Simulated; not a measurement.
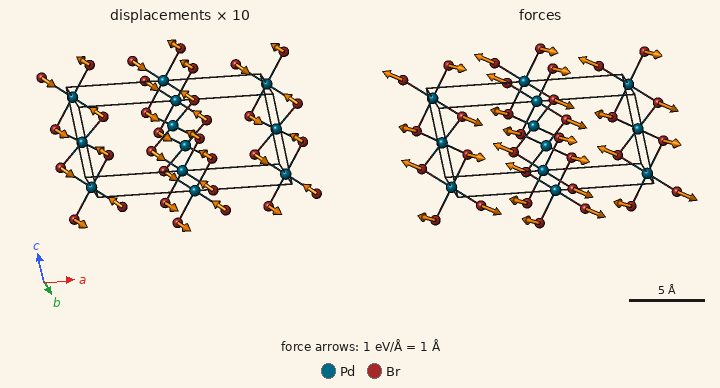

Left: crystalline PdBr2 (set up in C2/c) in its unrelaxed database cell, with orange arrows for the displacements applied to it (without the part that the change of the cell carries along). Right: the displaced structure with the computed forces. Besides, the cell is strained by +0.9 % along [3 0 1], −0.2 % along b, −1.2 % along c (volume −0.5 %). A ball-and-stick model of the conventional cell (2 times the calculation's cell), seen from a free direction. Lengths and directions refer to the drawn axes.

The calculation used DFT PBE, scalar-relativistic, plane waves, PAW. Settings: plane-wave cutoff 420 eV; k-point mesh 8 × 8 × 4; occupations gaussian; smearing width 0.02 eV; no spin polarisation.

**How do the forces relate to the distortion?**

The Br atoms are displaced by 0.12 Å relative to the cell. No relaxation follows. Energy change: +59.1 meV per atom. Pressure: 1.2 GPa before, 5.6 GPa after. The principal stresses (compression positive) are 12.0 GPa along [2 0 −3], 2.5 GPa roughly along [1 0 3], 2.3 GPa along b. The largest forces, 1.5 eV/Å, act on 4 Br atoms of the calculation's cell. The forces mostly point back along the displacements (cosine −0.96). The gap on the k-mesh goes from 0.65 to 0.80 eV. Some distances before and after: Br–Pd 2.450 → 2.328 to 2.448 Å. The space group stays C2/c (No. 15).

Cost: of two timed runs behind this (PBE single point; inputs of 6 atoms), the shorter took 18 s of wall time and the longer 24 s, on one thread (processor not recorded). Launch command: `dft run input.yaml --threads 1 --pin off --max-ram 1331MiB --backend cpu --events-out ev --progress --plain --runs-dir out`. The program was a development build.
